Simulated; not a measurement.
System: ZnS, space group P6_3mc, 8 atoms in the cell, relaxed with r2SCAN.

```cif
data_structure
_symmetry_space_group_name_H-M 'P 1'
_symmetry_Int_Tables_number 1
_cell_length_a 3.8076
_cell_length_b 3.8076
_cell_length_c 12.4659
_cell_angle_alpha 90.000
_cell_angle_beta 90.000
_cell_angle_gamma 120.000
_cell_volume 156.52
loop_
_atom_site_label
_atom_site_type_symbol
_atom_site_fract_x
_atom_site_fract_y
_atom_site_fract_z
_atom_site_occupancy
Zn1 Zn 0.66667 0.33333 0.75007 1
Zn2 Zn 0.33333 0.66667 0.25007 1
Zn3 Zn 0.00000 0.00000 0.50010 1
Zn4 Zn 0.00000 0.00000 0.00010 1
S1 S 0.66667 0.33333 0.93759 1
S2 S 0.33333 0.66667 0.43759 1
S3 S 0.00000 0.00000 0.68724 1
S4 S 0.00000 0.00000 0.18724 1
```

Computed with an electronic-structure code: PBE, built-in PAW set, no spin polarisation, no spin-orbit coupling, 12×12×2 k mesh, 420 eV cutoff, Fermi-Dirac smearing of 0.02 eV.

What will the density of states look like?

There is a gap; over the k points computed it is 2.18 eV (direct to within 0.02 eV). Within the window shown, the tallest peak of the filled states lies 6.1 eV under the valence-band top, at about 46 states per eV and cell.

LDA, GGA and most meta-GGA functionals understate gaps. The usual form of ZnS is wurtzite or zincblende.

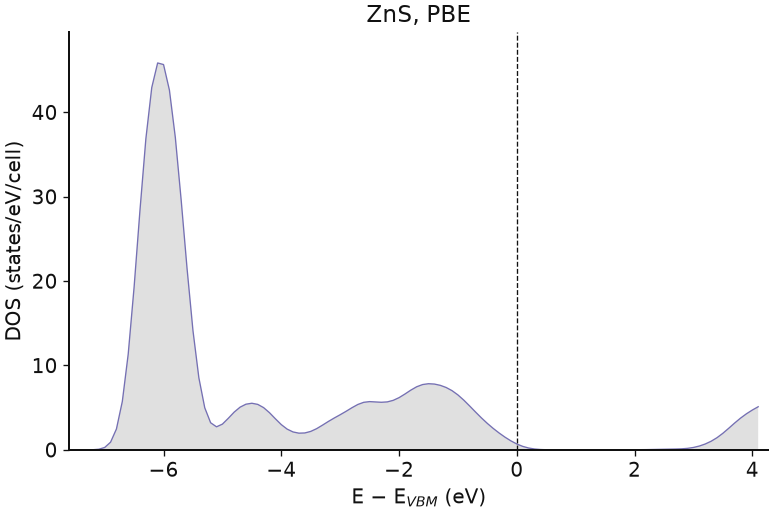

Density of states. Energies are counted from the top of the valence band. The DOS curve is built from the levels of the k mesh with Gaussians 0.55 eV wide, which also blur the band edges; ripples of that width can come from the mesh.

The PBE band structure behind this (8 atoms in its input) needed 31 s on 2 threads of AMD EPYC 7R13 (Zen 3). The command was `dft run input.yaml --threads 2 --pin off --max-ram 29491MiB --backend cpu --events-out ev --progress --plain --runs-dir out`. The host was shared with other jobs. The program was a development build.
